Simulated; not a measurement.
## Al₂₇C: nudged elastic band (part 1 of 3)

Al₂₇C (defect cell, 28 atoms in the cell), computed with DFT PBE, scalar-relativistic, plane waves, PAW, no spin polarisation.

The structure derives from a Materials Project entry. It belongs to a series of runs on one base structure; here: climbing-image band for the jump of C by 2.86 A.

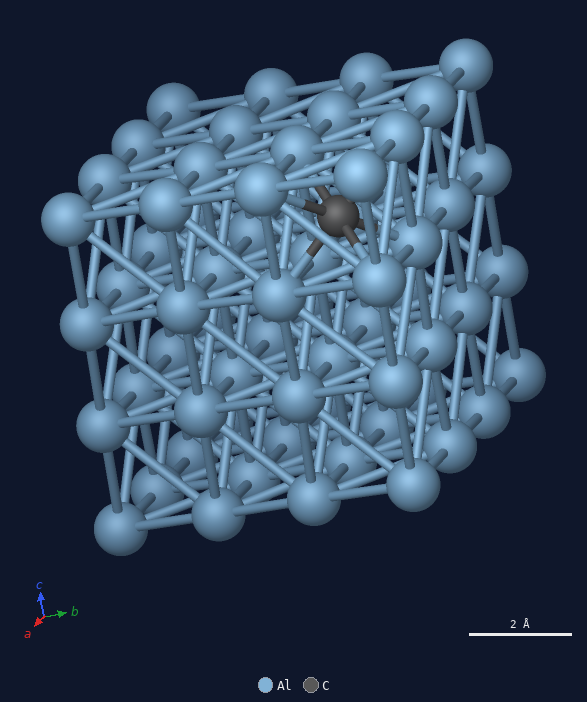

**Figure 1.** The starting structure (ball-and-stick view of the cell of the calculation, seen slightly off an axis).

**Input file**
```yaml
crystal:
  lattice:
    - [-6.0624313821, -6.0624313821, 0.0]
    - [-6.0624313821, 0.0, -6.0624313821]
    - [0.0, -6.0624313821, -6.0624313821]
  atoms:
    - { symbol: Al, position: [0.6667515096, 0.6667409388, 0.6667592506] }
    - { symbol: Al, position: [0.3329972382, 0.6667687085, 0.6667873007] }
    - { symbol: Al, position: [0.0043668449, 0.6622881442, 0.662270697] }
    - { symbol: Al, position: [0.6667611686, 0.3330395589, 0.6667685203] }
    - { symbol: Al, position: [0.3333258564, 0.3333333333, 0.668355811] }
    - { symbol: Al, position: [-0.0016618173, 0.3333243929, 0.6683426538] }
    - { symbol: Al, position: [0.6622411818, 0.0044116214, 0.6622378078] }
    - { symbol: Al, position: [0.3333253625, -0.0016795082, 0.6683478115] }
    - { symbol: Al, position: [0.0043503119, 0.0043687096, 0.6622860001] }
    - { symbol: Al, position: [0.6667837853, 0.6667725579, 0.3329932811] }
    - { symbol: Al, position: [0.3333333333, 0.6683438512, 0.3333333333] }
    - { symbol: Al, position: [-0.0016545738, 0.6683279007, 0.333328108] }
    - { symbol: Al, position: [0.6683538111, 0.3333339129, 0.3333262527] }
    - { symbol: Al, position: [0.3333618373, 0.3333298754, 0.3333732028] }
    - { symbol: Al, position: [-0.0016360123, 0.3333415978, 0.3333459222] }
    - { symbol: Al, position: [0.6683453529, -0.0016780288, 0.3333260779] }
    - { symbol: Al, position: [0.3333489607, -0.0016564836, 0.3333511715] }
    - { symbol: Al, position: [-7.67562e-05, -7.76533e-05, 0.3336058056] }
    - { symbol: Al, position: [0.6622784377, 0.6622931883, 0.0043598237] }
    - { symbol: Al, position: [0.3333259396, 0.6683253429, -0.0016459318] }
    - { symbol: Al, position: [0.0043191351, 0.6623336501, 0.0043143071] }
    - { symbol: Al, position: [0.6683376801, 0.3333229489, -0.0016517256] }
    - { symbol: Al, position: [0.3333418378, 0.3333395886, -0.0016267389] }
    - { symbol: Al, position: [-9.46512e-05, 0.3336599399, -9.48705e-05] }
    - { symbol: Al, position: [0.662291185, 0.004365679, 0.0043426802] }
    - { symbol: Al, position: [0.3336134675, -8.0173e-05, -7.96908e-05] }
    - { symbol: Al, position: [-0.0001130305, -0.0001156827, -0.0001131121] }
    - { symbol: C, position: [0.8332613492, 0.8333783894, 0.8332441733] }
basis:
  ecutwfc: 420
  xc_grid: 2
kpoints:
  mp_grid: { grid: [3, 3, 3], shift: [0.0, 0.0, 0.0] }
hamiltonian:
  xc: pbe
scf:
  occupations: { method: gaussian, width: 0.1 }
output:
  forces: true
neb:
  images: 3
  f_tol: 0.05
  max_iterations: 70
  order_check: false
  final_atoms:
    - { symbol: Al, position: [0.6622378078, 0.6622411818, 0.671109389] }
    - { symbol: Al, position: [0.3333262527, 0.6683538111, 0.6649860233] }
    - { symbol: Al, position: [0.0043598237, 0.6622784377, 0.6710685503] }
    - { symbol: Al, position: [0.668355811, 0.3333258564, 0.6649849993] }
    - { symbol: Al, position: [0.3333333333, 0.3333333333, 0.6649894821] }
    - { symbol: Al, position: [-7.96908e-05, 0.3336134675, 0.6665463962] }
    - { symbol: Al, position: [0.662270697, 0.0043668449, 0.6710743138] }
    - { symbol: Al, position: [0.3336058056, -7.67562e-05, 0.6665486039] }
    - { symbol: Al, position: [-9.48705e-05, -9.46512e-05, 0.6665295818] }
    - { symbol: Al, position: [0.6667685203, 0.6667611686, 0.3334307522] }
    - { symbol: Al, position: [0.3329932811, 0.6667837853, 0.3334503758] }
    - { symbol: Al, position: [0.0043426802, 0.662291185, 0.3290004558] }
    - { symbol: Al, position: [0.6667873007, 0.3329972382, 0.3334467526] }
    - { symbol: Al, position: [0.3333511715, 0.3333489607, 0.3349563514] }
    - { symbol: Al, position: [-0.0016267389, 0.3333418378, 0.3349453126] }
    - { symbol: Al, position: [0.6622860001, 0.0043503119, 0.3289949785] }
    - { symbol: Al, position: [0.3333459222, -0.0016360123, 0.3349484923] }
    - { symbol: Al, position: [0.0043143071, 0.0043191351, 0.3290329077] }
    - { symbol: Al, position: [0.6667592506, 0.6667515096, -0.000251699] }
    - { symbol: Al, position: [0.3333260779, 0.6683453529, 6.598e-06] }
    - { symbol: Al, position: [-0.0016517256, 0.6683376801, -8.9034e-06] }
    - { symbol: Al, position: [0.6683478115, 0.3333253625, 6.3341e-06] }
    - { symbol: Al, position: [0.3333732028, 0.3333618373, -6.49155e-05] }
    - { symbol: Al, position: [-0.0016459318, 0.3333259396, -5.3506e-06] }
    - { symbol: Al, position: [0.6683426538, -0.0016618173, -5.2294e-06] }
    - { symbol: Al, position: [0.333328108, -0.0016545738, -1.4349e-06] }
    - { symbol: Al, position: [-0.0001131121, -0.0001130305, 0.0003418252] }
    - { symbol: C, position: [0.8332441733, 0.8332613492, 0.5001160881] }
```

Machine: 4 threads of Arm Neoverse V1, 24 GiB of memory available, shared host.

Launch command:
```bash
dft run input.yaml --threads 4 --pin off --max-ram 8192MiB --backend cpu --events-out ev --progress --plain --runs-dir out
```

**Log**
```
Warning: neb: disabling space-group detection — the band's intermediate images generally break the endpoint symmetry, so no spatial operation reduces the k-mesh or symmetrises the density, except that a semilocal band can use its path's symmetry ahead of convergence; time reversal is kept, so that k and −k are solved as one point where they differ and the mesh holds both, and exact exchange and, on two spinor components, a DFT+U term hold to it where the run has them: on two components no moment then forms, and a state that bears one, which a typed moment (crystal.atoms[].spin; refused beside efield: under a hybrid functional) reaches, can lie lower, under hf by electronvolts; crystal.symmetry.detect: false (a key that needs symmetry detection or time reversal refuses this as the deck is read) with time_reversal: false beside it drops time reversal too
Engine: dft, aarch64-unknown-linux-gnu
Pseudopotentials: kind: paw
Pseudopotential: Al, paw, valence charge 3, recommended cutoff 420 eV (normal), Al.paw
Pseudopotential: C, paw, valence charge 4, recommended cutoff 420 eV (normal), C.paw
Functional definition: PBE
  parameter kappa = 0.804
  parameter beta = 0.06672455060314922
  exchange = pbe_x(kappa = kappa, mu = beta*pi^2/3)
  correlation = pbe_c(beta = beta)
parallel-image band execution: 3 concurrent image workers
NEB image 0
Crystal: 28 atoms, lattice volume = 445.626 Å³
Basis set: ecut = 420 eV, 8657 PW (Γ), exchange–correlation on 120×120×120 points (8 copies of the dense FFT grid, shifted against one another)
Bands: 71, of which v1, the nominal top of the filled ones, is band 43 counted from 1 (42 counted from 0)
Symmetry: 1 space group operations
k-points: 14 of 27 (time reversal used)
Non-local potential: Al, projectors of the file, l = 0: 2, l = 1: 2, l = 2: 1
Non-local potential: C, projectors of the file, l = 0: 2, l = 1: 2, l = 2: 1
PAW form: soft (Blöchl's): semilocal exchange-correlation on the pseudo side does not see the compensation charge
PAW one-centre angular grid: Al, 110 points (default); XC on 64 Gauss nodes
PAW one-centre angular grid: C, 110 points (default); XC on 64 Gauss nodes
Initial density: superposition of atomic densities (neutral atoms: chi_scale 0, normalization atom), corrected by the library's trained network
Initial wavefunctions: pseudopotential atomic-orbital guess
Functional: x = pbe(κ = 0.804, μ = 0.2195149727645171), c = pbe(β = 0.06672455060314922)
SCF iter   1: F=—  HF=-14761.807613 eV  |F-HF|=—  |Δ(HF+E_count)|=         —  Δρ=2.33e-3  dr2=1.37e-1  ethr=1.77e-3  ⟨swp⟩=6.1  Hψ=4507  notcnv=0  defer=40
preconditioner: auto → Kerker (q_TF=auto, 2.070 Å⁻¹)  [metal: Δε(μ)=0.079 eV  Ē_g=7.050 eV  σ=0.100 eV  W_gap=0.39  n_scr=58 (ndim 8)  ℏωp=16.2 eV  f_vac=0.000  D(μ)=13.66/eV (n_scr^D=112)]
SCF iter   2: F=—  HF=-14761.791325 eV  |F-HF|=—  |Δ(HF+E_count)|=   1.63e-2  Δρ=1.25e-3  dr2=3.63e-2  ethr=1.61e-4  ⟨swp⟩=1.0  Hψ=1148  notcnv=0  defer=52
SCF iter   3: F=—  HF=-14761.784937 eV  |F-HF|=—  |Δ(HF+E_count)|=   6.39e-3  Δρ=3.92e-4  dr2=1.27e-3  ethr=4.27e-5  ⟨swp⟩=2.0  Hψ=1322  notcnv=0  defer=52
SCF iter   4: F=—  HF=-14761.784715 eV  |F-HF|=—  |Δ(HF+E_count)|=   2.22e-4  Δρ=9.73e-5  dr2=4.63e-5  ethr=1.50e-6  ⟨swp⟩=2.0  Hψ=1278  notcnv=0  defer=52
SCF iter   5: F=—  HF=-14761.785260 eV  |F-HF|=—  |Δ(HF+E_count)|=   5.45e-4  Δρ=1.76e-5  dr2=1.40e-6  ethr=5.45e-8  ⟨swp⟩=2.7  Hψ=1396  notcnv=0  defer=52
SCF iter   6: F=-14761.785259 eV  HF=-14761.785259 eV  |F-HF|=1.17e-8  |Δ(HF+E_count)|=   2.51e-7  Δρ=2.54e-6  dr2=3.57e-8  ethr=1.18e-10  ⟨swp⟩=4.0  Hψ=2859  notcnv=0
SCF 1 converged in 6 iterations: F = -14761.785259 eV  dr2 = 3.57e-8
  greatest PAW one-centre occupation: 0.678 electrons in one spin orbital (limit 2), on the C atom at site 27 (counted from 0), in its partial waves of l = 0
NSCF: frozen V_eff on 14 k-points
NEB image 4
SCF iter   1: F=—  HF=-14761.807669 eV  |F-HF|=—  |Δ(HF+E_count)|=         —  Δρ=2.33e-3  dr2=1.37e-1  ethr=1.77e-3  ⟨swp⟩=6.3  Hψ=4525  notcnv=0  defer=38
SCF iter   2: F=—  HF=-14761.791329 eV  |F-HF|=—  |Δ(HF+E_count)|=   1.63e-2  Δρ=1.25e-3  dr2=3.63e-2  ethr=1.61e-4  ⟨swp⟩=1.0  Hψ=1148  notcnv=0  defer=52
SCF iter   3: F=—  HF=-14761.784932 eV  |F-HF|=—  |Δ(HF+E_count)|=   6.40e-3  Δρ=3.90e-4  dr2=1.26e-3  ethr=4.27e-5  ⟨swp⟩=2.0  Hψ=1278  notcnv=0  defer=52
SCF iter   4: F=—  HF=-14761.784713 eV  |F-HF|=—  |Δ(HF+E_count)|=   2.19e-4  Δρ=9.84e-5  dr2=4.78e-5  ethr=1.48e-6  ⟨swp⟩=2.0  Hψ=1278  notcnv=0  defer=52
SCF iter   5: F=—  HF=-14761.785260 eV  |F-HF|=—  |Δ(HF+E_count)|=   5.47e-4  Δρ=1.77e-5  dr2=1.42e-6  ethr=5.62e-8  ⟨swp⟩=2.7  Hψ=1404  notcnv=0  defer=52
SCF iter   6: F=-14761.785259 eV  HF=-14761.785259 eV  |F-HF|=1.13e-8  |Δ(HF+E_count)|=   2.51e-7  Δρ=2.54e-6  dr2=3.54e-8  ethr=1.18e-10  ⟨swp⟩=4.0  Hψ=2859  notcnv=0
SCF 2 converged in 6 iterations: F = -14761.785259 eV  dr2 = 3.54e-8
NSCF: frozen V_eff on 14 k-points
NEB end point (image 0): max|allowed force component| = 1.134e-3 eV/Å (the criterion of neb.relax_end_points is 1.000e-2)
NEB end point (image 4): max|allowed force component| = 1.133e-3 eV/Å (the criterion of neb.relax_end_points is 1.000e-2)
NEB image 1
SCF iter   1: F=—  HF=-14759.045524 eV  |F-HF|=—  |Δ(HF+E_count)|=         —  Δρ=2.27e-3  dr2=8.16e-2  ethr=1.77e-3  ⟨swp⟩=6.2  Hψ=4819  notcnv=0  defer=34
preconditioner: auto → Kerker (q_TF=auto, 2.070 Å⁻¹)  [metal: Δε(μ)=0.024 eV  Ē_g=7.031 eV  σ=0.100 eV  W_gap=0.13  n_scr=58 (ndim 8)  ℏωp=16.2 eV  f_vac=0.000  D(μ)=12.51/eV (n_scr^D=64)]
SCF iter   2: F=—  HF=-14759.035368 eV  |F-HF|=—  |Δ(HF+E_count)|=   1.02e-2  Δρ=1.27e-3  dr2=2.13e-2  ethr=9.61e-5  ⟨swp⟩=1.0  Hψ=1148  notcnv=0  defer=55
SCF iter   3: F=—  HF=-14759.031261 eV  |F-HF|=—  |Δ(HF+E_count)|=   4.11e-3  Δρ=4.45e-4  dr2=1.59e-3  ethr=2.51e-5  ⟨swp⟩=2.0  Hψ=1338  notcnv=0  defer=55
SCF iter   4: F=—  HF=-14759.030981 eV  |F-HF|=—  |Δ(HF+E_count)|=   2.80e-4  Δρ=1.07e-4  dr2=5.72e-5  ethr=1.87e-6  ⟨swp⟩=2.0  Hψ=1283  notcnv=0  defer=55
SCF iter   5: F=—  HF=-14759.031538 eV  |F-HF|=—  |Δ(HF+E_count)|=   5.57e-4  Δρ=1.55e-5  dr2=1.40e-6  ethr=6.73e-8  ⟨swp⟩=2.2  Hψ=1270  notcnv=0  defer=55
SCF iter   6: F=-14759.031538 eV  HF=-14759.031538 eV  |F-HF|=1.96e-8  |Δ(HF+E_count)|=   2.90e-7  Δρ=3.01e-6  dr2=4.96e-8  ethr=1.18e-10  ⟨swp⟩=4.0  Hψ=2866  notcnv=0
SCF 3 converged in 6 iterations: F = -14759.031538 eV  dr2 = 4.96e-8
  greatest PAW one-centre occupation: 0.719 electrons in one spin orbital (limit 2), on the C atom at site 27 (counted from 0), in its partial waves of l = 0
NEB image 2
SCF iter   1: F=—  HF=-14754.401346 eV  |F-HF|=—  |Δ(HF+E_count)|=         —  Δρ=2.54e-3  dr2=6.63e-2  ethr=1.77e-3  ⟨swp⟩=7.8  Hψ=5176  notcnv=0  defer=44
preconditioner: auto → Kerker (q_TF=auto, 2.070 Å⁻¹)  [metal: Δε(μ)=0.044 eV  Ē_g=7.010 eV  σ=0.100 eV  W_gap=0.24  n_scr=58 (ndim 8)  ℏωp=16.2 eV  f_vac=0.000  D(μ)=12.06/eV (n_scr^D=64)]
SCF iter   2: F=—  HF=-14754.391751 eV  |F-HF|=—  |Δ(HF+E_count)|=   9.60e-3  Δρ=1.57e-3  dr2=2.59e-2  ethr=7.80e-5  ⟨swp⟩=1.0  Hψ=1148  notcnv=0  defer=58
SCF iter   3: F=—  HF=-14754.386091 eV  |F-HF|=—  |Δ(HF+E_count)|=   5.66e-3  Δρ=3.17e-4  dr2=3.35e-4  ethr=3.04e-5  ⟨swp⟩=2.0  Hψ=1328  notcnv=0  defer=58
SCF iter   4: F=—  HF=-14754.386017 eV  |F-HF|=—  |Δ(HF+E_count)|=   7.36e-5  Δρ=8.45e-5  dr2=3.22e-5  ethr=3.94e-7  ⟨swp⟩=2.0  Hψ=1278  notcnv=0  defer=58
SCF iter   5: F=—  HF=-14754.386626 eV  |F-HF|=—  |Δ(HF+E_count)|=   6.09e-4  Δρ=1.57e-5  dr2=2.30e-6  ethr=3.79e-8  ⟨swp⟩=2.1  Hψ=1212  notcnv=0  defer=58
SCF iter   6: F=—  HF=-14754.386625 eV  |F-HF|=—  |Δ(HF+E_count)|=   5.93e-7  Δρ=4.66e-6  dr2=2.31e-7  ethr=2.71e-9  ⟨swp⟩=2.2  Hψ=1284  notcnv=0  defer=58
SCF iter   7: F=-14754.386625 eV  HF=-14754.386625 eV  |F-HF|=1.41e-8  |Δ(HF+E_count)|=   4.22e-8  Δρ=1.29e-6  dr2=1.59e-8  ethr=1.18e-10  ⟨swp⟩=4.0  Hψ=2509  notcnv=0
SCF 4 converged in 7 iterations: F = -14754.386625 eV  dr2 = 1.59e-8
  greatest PAW one-centre occupation: 0.758 electrons in one spin orbital (limit 2), on the C atom at site 27 (counted from 0), in its partial waves of l = 0
NEB image 3
SCF iter   1: F=—  HF=-14759.046634 eV  |F-HF|=—  |Δ(HF+E_count)|=         —  Δρ=2.27e-3  dr2=8.16e-2  ethr=1.77e-3  ⟨swp⟩=6.2  Hψ=4797  notcnv=0  defer=35
SCF iter   2: F=—  HF=-14759.036427 eV  |F-HF|=—  |Δ(HF+E_count)|=   1.02e-2  Δρ=1.27e-3  dr2=2.13e-2  ethr=9.60e-5  ⟨swp⟩=1.0  Hψ=1148  notcnv=0  defer=56
SCF iter   3: F=—  HF=-14759.032316 eV  |F-HF|=—  |Δ(HF+E_count)|=   4.11e-3  Δρ=4.45e-4  dr2=1.59e-3  ethr=2.51e-5  ⟨swp⟩=2.0  Hψ=1338  notcnv=0  defer=56
SCF iter   4: F=—  HF=-14759.032037 eV  |F-HF|=—  |Δ(HF+E_count)|=   2.79e-4  Δρ=1.07e-4  dr2=5.74e-5  ethr=1.87e-6  ⟨swp⟩=2.0  Hψ=1284  notcnv=0  defer=56
SCF iter   5: F=—  HF=-14759.032597 eV  |F-HF|=—  |Δ(HF+E_count)|=   5.60e-4  Δρ=1.55e-5  dr2=1.39e-6  ethr=6.75e-8  ⟨swp⟩=2.2  Hψ=1270  notcnv=0  defer=56
SCF iter   6: F=-14759.032597 eV  HF=-14759.032597 eV  |F-HF|=1.94e-8  |Δ(HF+E_count)|=   2.88e-7  Δρ=2.98e-6  dr2=4.90e-8  ethr=1.18e-10  ⟨swp⟩=4.0  Hψ=2866  notcnv=0
SCF 5 converged in 6 iterations: F = -14759.032597 eV  dr2 = 4.90e-8
NEB iter   1: max|band force component| = 1.449e1 eV/Å  barrier→ = 7.3986 eV  barrier← = 7.3986 eV  Δτ_max = 0.1532 Å  (31 SCF iters)
NEB image 1
Initial density: handed on by an earlier stage of this run
Initial wavefunctions: those handed on with the density
iter 1 solved again at ethr=7.10e-4 eV; its pass at ethr=3.10e-3 eV (dr2=6.04e-1 eV) is discarded
SCF iter   1: F=—  HF=-14760.594663 eV  |F-HF|=—  |Δ(HF+E_count)|=         —  Δρ=8.96e-3  dr2=5.98e-1  ethr=7.10e-4  ⟨swp⟩=4.3  Hψ=4788  notcnv=0  defer=5
preconditioner: auto → Kerker (q_TF=auto, 2.070 Å⁻¹)  [metal: Δε(μ)=0.058 eV  Ē_g=7.005 eV  σ=0.100 eV  W_gap=0.32  n_scr=58 (ndim 8)  ℏωp=16.2 eV  f_vac=0.000  D(μ)=9.42/eV (n_scr^D=58)]
SCF iter   2: F=—  HF=-14760.482441 eV  |F-HF|=—  |Δ(HF+E_count)|=   1.12e-1  Δρ=2.29e-3  dr2=3.51e-2  ethr=7.04e-4  ⟨swp⟩=2.0  Hψ=1964  notcnv=0  defer=3
SCF iter   3: F=—  HF=-14760.476474 eV  |F-HF|=—  |Δ(HF+E_count)|=   5.97e-3  Δρ=1.20e-3  dr2=9.99e-3  ethr=4.12e-5  ⟨swp⟩=1.0  Hψ=1013  notcnv=0  defer=3
SCF iter   4: F=—  HF=-14760.474217 eV  |F-HF|=—  |Δ(HF+E_count)|=   2.26e-3  Δρ=1.14e-4  dr2=6.63e-5  ethr=1.18e-5  ⟨swp⟩=2.6  Hψ=1499  notcnv=0  defer=3
SCF iter   5: F=—  HF=-14760.474634 eV  |F-HF|=—  |Δ(HF+E_count)|=   4.17e-4  Δρ=2.12e-5  dr2=2.07e-6  ethr=7.80e-8  ⟨swp⟩=2.3  Hψ=1473  notcnv=0  defer=3
SCF iter   6: F=-14760.474634 eV  HF=-14760.474634 eV  |F-HF|=3.33e-8  |Δ(HF+E_count)|=   2.97e-7  Δρ=3.28e-6  dr2=6.99e-8  ethr=1.18e-10  ⟨swp⟩=4.4  Hψ=2912  notcnv=0
SCF 6 converged in 6 iterations: F = -14760.474634 eV  dr2 = 6.99e-8
  greatest PAW one-centre occupation: 0.701 electrons in one spin orbital (limit 2), on the C atom at site 27 (counted from 0), in its partial waves of l = 0
NEB image 2
iter 1 solved again at ethr=2.80e-3 eV; its pass at ethr=3.10e-3 eV (dr2=2.38e0 eV) is discarded
```
